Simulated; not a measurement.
Run report: Mg$_{24}$CO$_{23}$, single-point calculation (part 2 of 2)

The same run, continued: Mg$_{24}$CO$_{23}$ (defect cell, 48 atoms in the cell); DFT PBE, scalar-relativistic, plane waves, PAW, spin-polarised; cutoff 420 eV, 2×2×2 k-mesh, Gaussian smearing of 0.05 eV, collinear spins. The structure derives from a Materials Project entry.

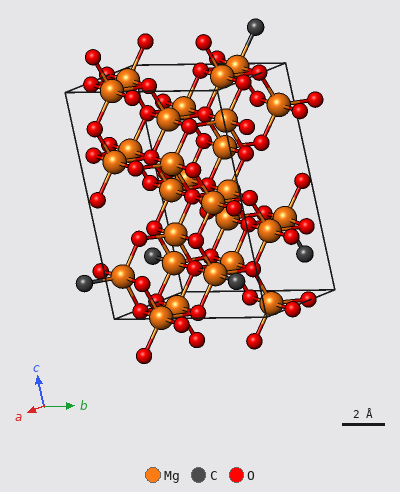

Figure 1. The input geometry (ball-and-stick view of the cell of the calculation, seen at an oblique angle; bonded neighbours outside the cell are drawn too). An atom can appear more than once, as a periodic image.

### Log, continued
```
  k-point 0 ↑: bands = ["-66.1043", "-66.0869", "-66.0802", "-66.0779", "-66.0748", "-66.0746", "-66.0707", "-66.0561", "-66.0542", "-66.0408", "-66.0295", "-66.0171", "-66.0119", "-66.0089", "-66.0052", "-66.0045", "-66.0016", "-65.9836", "-65.9758", "-65.9707", "-65.9488", "-65.9468", "-65.9057", "-65.6911", "-32.8957", "-32.8848", "-32.8776", "-32.8743", "-32.8720", "-32.8669", "-32.8610", "-32.8574", "-32.8537", "-32.8506", "-32.8478", "-32.8465", "-32.8449", "-32.8425", "-32.8410", "-32.8354",
      "-32.8345", "-32.8319", "-32.8279", "-32.8249", "-32.8235", "-32.8229", "-32.8194", "-32.8169", "-32.8145", "-32.8124", "-32.8095", "-32.8085", "-32.8048", "-32.8008", "-32.7994", "-32.7969", "-32.7941", "-32.7916", "-32.7884", "-32.7870", "-32.7856", "-32.7818", "-32.7810", "-32.7776", "-32.7768", "-32.7747", "-32.7735", "-32.7712", "-32.7676", "-32.7655", "-32.7631", "-32.7610", "-32.7582", "-32.7538", "-32.7519", "-32.7510", "-32.7482", "-32.7453", "-32.7413", "-32.7383",
      "-32.7336", "-32.7292", "-32.7264", "-32.7164", "-32.7132", "-32.7093", "-32.7061", "-32.7041", "-32.6982", "-32.6968", "-32.6934", "-32.6590", "-32.6462", "-32.4629", "-32.4537", "-32.4436", "-10.7329", "-10.3814", "-10.3459", "-10.0463", "-9.8982", "-9.8889", "-9.8816", "-9.8675", "-9.8599", "-9.8371", "-9.8351", "-9.8099", "-9.7970", "-9.7843", "-9.7703", "-9.7538", "-9.7270", "-9.7245", "-9.7022", "-9.6011", "-9.4941", "-9.4320", "-9.3507", "-2.0845",
      "2.3117", "2.3198", "2.3316", "2.3535", "2.5753", "2.5783", "2.6136", "2.6593", "2.7952", "2.7974", "2.8044", "2.8269", "2.8342", "2.8660", "2.9057", "2.9687", "3.1678", "3.2706", "3.4284", "3.4579", "3.8257", "3.8444", "3.8645", "3.9069", "4.0116", "4.0386", "4.0582", "4.0984", "4.2856", "4.3532", "4.3735", "4.4068", "4.4457", "4.4556", "4.4771", "4.5055", "4.5280", "4.5436", "4.5708", "4.5855",
      "4.5936", "4.6121", "4.6388", "4.6672", "4.6759", "4.6784", "4.6828", "4.9041", "4.9218", "4.9968", "5.2709", "5.3050", "5.3486", "5.3619", "5.3684", "5.3850", "5.4019", "5.4182", "5.4280", "5.4320", "5.4405", "5.4490", "5.4569", "5.4655", "5.4721", "5.4940", "5.5740", "5.6163", "6.0476", "6.5670", "6.8606", "7.3104", "9.8325", "12.1607", "12.1849", "13.2073", "13.2828", "13.3200", "13.3519", "13.3648",
      "13.3776", "13.4567", "13.5035", "13.5322", "13.5560", "13.5669", "13.6214", "13.6975", "13.7295"]
  k-point 1 ↑: bands = ["-66.1043", "-66.0869", "-66.0802", "-66.0779", "-66.0748", "-66.0746", "-66.0707", "-66.0561", "-66.0542", "-66.0408", "-66.0295", "-66.0171", "-66.0119", "-66.0089", "-66.0052", "-66.0045", "-66.0016", "-65.9836", "-65.9758", "-65.9707", "-65.9488", "-65.9468", "-65.9057", "-65.6911", "-32.8957", "-32.8848", "-32.8775", "-32.8743", "-32.8720", "-32.8669", "-32.8610", "-32.8574", "-32.8537", "-32.8506", "-32.8478", "-32.8466", "-32.8450", "-32.8425", "-32.8410", "-32.8355",
      "-32.8346", "-32.8318", "-32.8279", "-32.8249", "-32.8236", "-32.8228", "-32.8194", "-32.8169", "-32.8144", "-32.8127", "-32.8091", "-32.8083", "-32.8049", "-32.8008", "-32.7993", "-32.7970", "-32.7940", "-32.7915", "-32.7886", "-32.7870", "-32.7856", "-32.7818", "-32.7810", "-32.7776", "-32.7769", "-32.7747", "-32.7735", "-32.7712", "-32.7675", "-32.7655", "-32.7631", "-32.7610", "-32.7578", "-32.7539", "-32.7523", "-32.7510", "-32.7481", "-32.7453", "-32.7413", "-32.7383",
      "-32.7336", "-32.7292", "-32.7264", "-32.7164", "-32.7132", "-32.7093", "-32.7061", "-32.7041", "-32.6982", "-32.6968", "-32.6934", "-32.6590", "-32.6462", "-32.4629", "-32.4537", "-32.4436", "-10.6570", "-10.5996", "-10.0645", "-10.0481", "-9.9978", "-9.9512", "-9.9081", "-9.9050", "-9.8860", "-9.8740", "-9.7936", "-9.7817", "-9.7809", "-9.7704", "-9.7542", "-9.7522", "-9.7279", "-9.7077", "-9.6266", "-9.5958", "-9.5716", "-9.4195", "-9.3483", "-2.0849",
      "2.4673", "2.4767", "2.4933", "2.4996", "2.5091", "2.5215", "2.5387", "2.5645", "2.6336", "2.7062", "2.7192", "2.7585", "2.7866", "2.8262", "2.9212", "2.9714", "2.9957", "3.0387", "3.7633", "3.7848", "3.7883", "3.8343", "3.8704", "3.8985", "3.9722", "4.0711", "4.1791", "4.2023", "4.2084", "4.2415", "4.2490", "4.2964", "4.3739", "4.4096", "4.5135", "4.5160", "4.5325", "4.5505", "4.5605", "4.5688",
      "4.6411", "4.7559", "4.7601", "4.7682", "4.7827", "4.8035", "4.8327", "4.8961", "4.9696", "4.9894", "5.0378", "5.1626", "5.2539", "5.2773", "5.2868", "5.3208", "5.3862", "5.4012", "5.4272", "5.4417", "5.4464", "5.4583", "5.4648", "5.4688", "5.4846", "5.4938", "5.5125", "5.7486", "6.0514", "6.5367", "6.8500", "7.2906", "10.6016", "10.7234", "13.0923", "13.1478", "13.2610", "13.2728", "13.3207", "13.3338",
      "13.4068", "13.4487", "13.5041", "13.5187", "13.5459", "13.5856", "13.6339", "13.7041", "13.7596"]
  k-point 2 ↑: bands = ["-66.1043", "-66.0869", "-66.0801", "-66.0781", "-66.0748", "-66.0745", "-66.0708", "-66.0561", "-66.0542", "-66.0408", "-66.0295", "-66.0171", "-66.0119", "-66.0089", "-66.0052", "-66.0044", "-66.0016", "-65.9836", "-65.9758", "-65.9707", "-65.9488", "-65.9468", "-65.9057", "-65.6911", "-32.8949", "-32.8863", "-32.8763", "-32.8736", "-32.8717", "-32.8659", "-32.8608", "-32.8585", "-32.8551", "-32.8510", "-32.8498", "-32.8462", "-32.8446", "-32.8410", "-32.8407", "-32.8350",
      "-32.8335", "-32.8308", "-32.8299", "-32.8268", "-32.8251", "-32.8225", "-32.8191", "-32.8153", "-32.8141", "-32.8119", "-32.8102", "-32.8055", "-32.8048", "-32.8016", "-32.7997", "-32.7990", "-32.7927", "-32.7914", "-32.7879", "-32.7858", "-32.7848", "-32.7829", "-32.7816", "-32.7794", "-32.7757", "-32.7744", "-32.7742", "-32.7726", "-32.7701", "-32.7644", "-32.7617", "-32.7592", "-32.7566", "-32.7547", "-32.7528", "-32.7523", "-32.7482", "-32.7444", "-32.7433", "-32.7366",
      "-32.7340", "-32.7300", "-32.7241", "-32.7173", "-32.7128", "-32.7093", "-32.7068", "-32.7047", "-32.6969", "-32.6965", "-32.6946", "-32.6591", "-32.6461", "-32.4629", "-32.4537", "-32.4436", "-10.4789", "-10.4139", "-10.2967", "-10.2511", "-10.0816", "-10.0477", "-10.0431", "-9.9858", "-9.9358", "-9.9250", "-9.8926", "-9.7855", "-9.6672", "-9.6540", "-9.6456", "-9.5978", "-9.5842", "-9.5634", "-9.5589", "-9.5513", "-9.5390", "-9.5204", "-9.5039", "-2.0836",
      "2.4577", "2.4751", "2.4780", "2.5316", "2.5384", "2.5628", "2.7171", "2.7572", "2.7967", "2.8133", "2.8203", "2.8760", "2.9013", "2.9637", "3.1618", "3.1993", "3.2103", "3.2420", "3.2721", "3.3419", "3.5233", "3.5797", "3.6383", "3.6724", "3.7016", "3.7833", "3.9866", "3.9996", "4.0652", "4.0921", "4.2448", "4.2660", "4.2877", "4.3853", "4.4844", "4.4947", "4.5329", "4.5618", "4.5704", "4.6041",
      "4.6311", "4.6585", "4.6832", "4.7442", "4.8845", "4.9177", "4.9334", "4.9384", "5.0049", "5.0478", "5.0797", "5.1580", "5.2191", "5.2421", "5.2574", "5.2632", "5.2824", "5.3148", "5.4731", "5.5137", "5.5206", "5.6019", "5.6371", "5.6531", "5.6710", "5.6763", "5.7200", "5.7360", "5.7477", "6.5888", "6.8168", "7.3334", "11.3318", "11.4068", "12.0700", "12.1639", "12.9121", "13.0255", "13.0450", "13.1137",
      "13.4446", "13.5098", "13.6021", "13.6483", "14.5858", "14.6427", "14.6701", "14.6805", "14.7074"]
  k-point 7 ↓: bands = ["-66.1037", "-66.0800", "-66.0777", "-66.0749", "-66.0740", "-66.0635", "-66.0573", "-66.0552", "-66.0532", "-66.0406", "-66.0295", "-66.0172", "-66.0117", "-66.0085", "-66.0052", "-66.0043", "-66.0017", "-65.9836", "-65.9756", "-65.9707", "-65.9488", "-65.9468", "-65.8980", "-65.6911", "-32.8914", "-32.8765", "-32.8735", "-32.8659", "-32.8607", "-32.8585", "-32.8560", "-32.8511", "-32.8498", "-32.8486", "-32.8435", "-32.8407", "-32.8377", "-32.8355", "-32.8349", "-32.8319",
      "-32.8297", "-32.8273", "-32.8267", "-32.8251", "-32.8230", "-32.8212", "-32.8164", "-32.8150", "-32.8119", "-32.8094", "-32.8059", "-32.8051", "-32.8041", "-32.7989", "-32.7954", "-32.7933", "-32.7928", "-32.7897", "-32.7873", "-32.7858", "-32.7851", "-32.7824", "-32.7805", "-32.7783", "-32.7749", "-32.7741", "-32.7723", "-32.7719", "-32.7702", "-32.7646", "-32.7622", "-32.7580", "-32.7578", "-32.7567", "-32.7522", "-32.7508", "-32.7502", "-32.7453", "-32.7423", "-32.7364",
      "-32.7319", "-32.7313", "-32.7252", "-32.7159", "-32.7125", "-32.7110", "-32.7064", "-32.7029", "-32.6978", "-32.6940", "-32.6774", "-32.6554", "-32.6432", "-32.4614", "-32.4534", "-32.4459", "-10.3757", "-10.3737", "-10.3425", "-10.3058", "-10.0589", "-10.0058", "-10.0037", "-9.9860", "-9.8554", "-9.8226", "-9.8006", "-9.7973", "-9.7153", "-9.7068", "-9.6821", "-9.6632", "-9.6488", "-9.6204", "-9.5597", "-9.4918", "-9.4235", "-9.4075", "-9.3856", "-0.3512",
      "2.3450", "2.3530", "2.5888", "2.5925", "2.6194", "2.6593", "2.7006", "2.7163", "2.8214", "2.8571", "2.9130", "2.9319", "3.1683", "3.1719", "3.2043", "3.3904", "3.4284", "3.4466", "3.4576", "3.5051", "3.7377", "3.7502", "3.7511", "3.7584", "3.7814", "3.8180", "3.8371", "3.8559", "3.8662", "3.8831", "3.9681", "4.0093", "4.1035", "4.1906", "4.3152", "4.3411", "4.5602", "4.5859", "4.5972", "4.6318",
      "4.6623", "4.6641", "4.6903", "4.7752", "4.7867", "4.8448", "4.9212", "4.9366", "4.9445", "5.0093", "5.1743", "5.2107", "5.3823", "5.4072", "5.4260", "5.4312", "5.4446", "5.4821", "5.4911", "5.5167", "5.5779", "5.5985", "5.6056", "5.6228", "5.6681", "5.7202", "5.7643", "5.7767", "5.8232", "7.7736", "8.3886", "8.5697", "12.0694", "12.1889", "12.2411", "12.3258", "12.8564", "12.8633", "13.2340", "13.2849",
      "13.3526", "13.5167", "13.5469", "13.5667", "13.7106", "13.8503", "14.3487", "14.4095", "14.5420"]
--- Löwdin populations: 48 sites ---
  site symbol       q [e]    m [muB]
     0     Mg      8.4593     0.0014
     1     Mg      8.4591     0.0011
     2     Mg      8.4553    -0.0005
     3     Mg      8.4541    -0.0002
     4     Mg      8.4548    -0.0001
     5     Mg      8.4554    -0.0002
     6     Mg      8.4557    -0.0000
     7     Mg      8.4562     0.0000
     8     Mg      8.4555    -0.0002
     9     Mg      8.4558    -0.0001
    10     Mg      8.4556    -0.0003
    11     Mg      8.4550    -0.0005
    12     Mg      8.4734    -0.0009
    13     Mg      8.4550    -0.0003
    14     Mg      8.4551     0.0001
    15     Mg      8.4632     0.0070
    16     Mg      8.4556    -0.0000
    17     Mg      8.4549    -0.0006
    18     Mg      8.4552    -0.0001
    19     Mg      8.4551     0.0001
    20     Mg      8.4544     0.0000
    21     Mg      8.4542     0.0000
    22     Mg      8.4826    -0.0071
    23     Mg      8.4562    -0.0002
    24      C      5.5169     1.6676
    25      O      7.4033     0.0005
    26      O      7.4039     0.0045
    27      O      7.3993     0.0109
    28      O      7.4033     0.0038
    29      O      7.4048     0.0030
    30      O      7.4035     0.0001
    31      O      7.4041     0.0001
    32      O      7.4052     0.0018
    33      O      7.4035     0.0061
    34      O      7.4049     0.0037
    35      O      7.3987     0.0134
    36      O      7.3920     0.0309
    37      O      7.3772     0.0562
    38      O      7.3755     0.0608
    39      O      7.3828     0.0487
    40      O      7.4046     0.0006
    41      O      7.4037     0.0006
    42      O      7.4040     0.0006
    43      O      7.4034     0.0007
    44      O      7.4033     0.0004
    45      O      7.4041     0.0003
    46      O      7.3780     0.0519
    47      O      7.3992     0.0173
  spilling = 0.008728 (of n_electrons = 382.000000)
--- Band densities, each state counted as filled ---
  window                                       electrons  max residual (eV)  cut levels
  e_range: [-0.88, -0.27]            1.000000 + 1.000000             8.8e-7           0
  e_range: [0.27, 0.88]              0.000000 + 2.000000             1.0e-6           0
  e_range: [-0.37, -0.25]            0.000000 + 1.000000             8.8e-7           0
  e_range: [0.25, 0.55]              0.000000 + 2.000000             1.0e-6           0
  e_range: [-0.83, -0.73]            1.000000 + 0.000000             8.8e-7           0
  e_range: [-1.58, -1.2]             2.000000 + 0.000000             1.0e-6           0
```

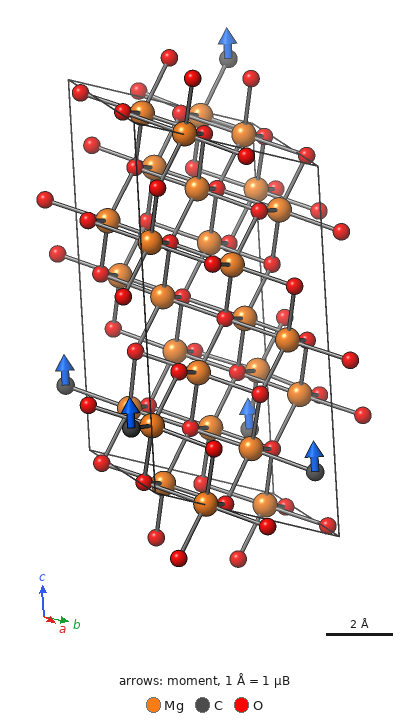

Figure 2. Magnetic moments of the sites as blue arrows (ball-and-stick view of the cell of the calculation, seen slightly off an axis; bonded neighbours outside the cell are drawn too); small moments hardly show. The run is collinear, so the axis drawn is arbitrary. Site moments: C25 (0.97 μB); O39 (0.06 μB); O38, O47 (0.05 μB). They are counted near the atoms and needn't add up to the moment of the cell. Atoms are counted from 1 in the order of the input.

Cost: the run behind this (48 atoms in its input, 2 SCF iterations) took 4.5 min of wall time on 4 threads of Arm Neoverse N1, with a peak memory of 3.1 GiB. The command was `dft run input.yaml --threads 4 --pin off --max-ram 10240MiB --backend cpu --events-out ev --progress --plain --runs-dir out`. The host was shared, so the time is rough. The program was a development build.
